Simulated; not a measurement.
# SnP (Fm-3m): calculation of the elastic constants from a Python script

The task is a calculation of the elastic constants, for SnP (Fm-3m).

Computed with an electronic-structure code through its Python package. Level of theory: DFT LDA, plane waves, PAW.

**1. The structure**

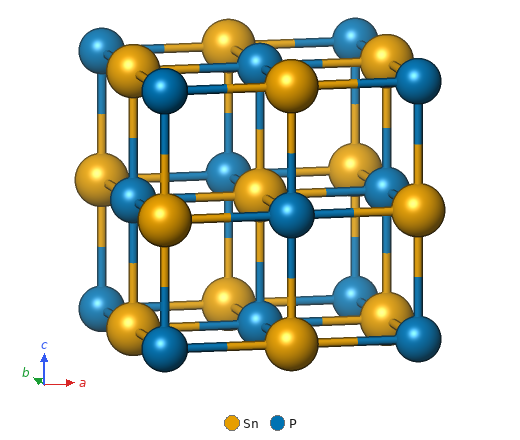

The structure that the script starts from, seen slightly off an axis (tin amber, phosphorus blue). The cell is the conventional one. Atoms on cell faces are repeated.

The script holds or builds the structure itself.

**2. The code**

The input, snp.py:

```python
"""Elastic constants of SnP."""

import warnings

import dft
import numpy as np

warnings.simplefilter("ignore", dft.DeckWarning)

structure = (
    dft.Lattice.of([0.0, 2.77933635, 2.77933635], [2.77933635, 0.0, 2.77933635], [2.77933635, 2.77933635, 0.0])
    .atom("Sn", [0.5, 0.5, 0.5])
    .atom("P", [0.0, 0.0, 0.0])
)

setup = (
    structure.calculation()
    .basis(550)
    .occupations("fermi_dirac", width=0.05)
    .functional("lda")
    .pseudopotentials("paw")
    .kpoints(14, 14, 14)
)
res = setup.elastic("clamped-ion", amplitude=0.005).run()
elastic = res.elastic

print(np.array2string(np.round(elastic.c_gpa, 1) + 0.0, suppress_small=True))
print("Voigt stress of the unstrained cell (GPa, tension positive):", np.round(elastic.sigma0_gpa, 3) + 0.0)
print("smallest eigenvalue of C:", round(elastic.stability.min_eigenvalue_gpa, 1), "GPa; tensor positive definite:", elastic.stability.min_eigenvalue_gpa > 0)
# averaged moduli need a positive definite tensor
if elastic.stability.min_eigenvalue_gpa > 0:
    for name, value in elastic.moduli.to_plain().items():
        print(f"{name:14s} {value:9.3f}")
```

**3. What the engine is handed**

The engine receives this input:

```yaml
crystal:
  lattice:
    - [0.0, 2.77933635, 2.77933635]
    - [2.77933635, 0.0, 2.77933635]
    - [2.77933635, 2.77933635, 0.0]
  atoms:
    - { symbol: Sn, position: [0.5, 0.5, 0.5] }
    - { symbol: P, position: [0.0, 0.0, 0.0] }
basis:
  ecutwfc: 550.0
kpoints:
  mp_grid:
    grid: [14, 14, 14]
hamiltonian:
  xc: lda
  pseudopotentials:
    kind: paw
scf:
  occupations:
    method: fermi_dirac
    width: 0.05
elastic:
  mode: clamped_ion
  amplitude: 0.005
```

**4. Running it**

Run with:

```console
> python snp.py
```

The log of the run:

```text
[[171.6  20.5  20.5   0.    0.    0. ]
 [ 20.5 171.6  20.5   0.    0.    0. ]
 [ 20.5  20.5 171.6   0.    0.    0. ]
 [  0.    0.    0.   44.    0.    0. ]
 [  0.    0.    0.    0.   44.    0. ]
 [  0.    0.    0.    0.    0.   44. ]]
Voigt stress of the unstrained cell (GPa, tension positive): [3.498 3.498 3.498 0.    0.    0.   ]
smallest eigenvalue of C: 44.0 GPa; tensor positive definite: True
k_voigt_gpa       70.849
k_reuss_gpa       70.849
k_hill_gpa        70.849
g_voigt_gpa       56.642
g_reuss_gpa       52.856
g_hill_gpa        54.749
youngs_gpa       130.606
poisson            0.193
```

It took 2 min on 1 thread of Arm Neoverse V2, shared host; peak memory 0.69 GiB.

A comment line of the script is reworded here; the code is as run.

**5. Size and end state of the run**

From the engine's report, whether the script printed it or not:

```
                                    item        value
                       SCF cycles in all           58
                         k-points solved          104
                             plane waves         1243
                                   bands           14
                       valence electrons           19
                        free energy (eV)  -6605.61202
                        Fermi level (eV)        9.971
pressure (GPa; positive when compressed)        -3.50
```

**6. Elastic constants**

C in GPa, Voigt order xx yy zz yz xz xy:

```
171.6  20.5  20.5   0.0   0.0   0.0
 20.5 171.6  20.5   0.0   0.0   0.0
 20.5  20.5 171.6   0.0   0.0   0.0
  0.0   0.0   0.0  44.0   0.0   0.0
  0.0   0.0   0.0   0.0  44.0   0.0
  0.0   0.0   0.0   0.0   0.0  44.0
```

Its eigenvalues (GPa): 44.0, 44.0, 44.0, 151.1, 151.1, 212.5.

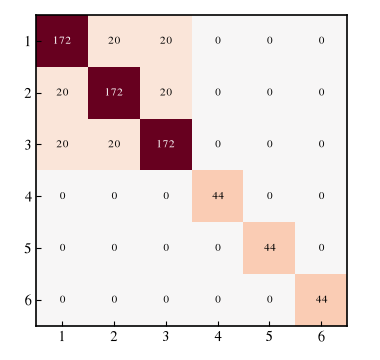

The elastic tensor in GPa as a map.

**7. Summary of results**

| quantity | value |
| --- | --- |
| free energy | -6605.6120 eV (-3302.8060 eV/atom) |
| gap on the mesh | none |
| pressure | -3.50 GPa |
| largest force | 0.000 eV/Å |
| bulk modulus (Hill) | 70.8 GPa |
| shear modulus (Hill) | 54.7 GPa |
| least eigenvalue of C | 44.0 GPa |

In words: C is positive definite: mechanically stable against homogeneous strain. The ratio K/G is 1.29, on the brittle side of Pugh's 1.75. The unstrained cell carries a stress of up to 3.5 GPa, so these aren't the constants at zero pressure. Filled and empty levels meet on the mesh: no gap at this level. The pressure of -3.5 GPa means that the cell would shrink if relaxed at this level. All forces vanish by symmetry. Notes:
- The cell isn't relaxed first, so the values belong to this volume.
- A positive definite tensor excludes instabilities under uniform strain alone; phonons elsewhere in the zone can still be imaginary.
- The cell stands under -3.5 GPa at these settings.
- This cell is a computed structure, which may not be the phase found in nature.
- Shear constants of a metal converge slowly with the k-point mesh and can be wrong in sign on a coarse one; the constants belong to the cell that was strained.
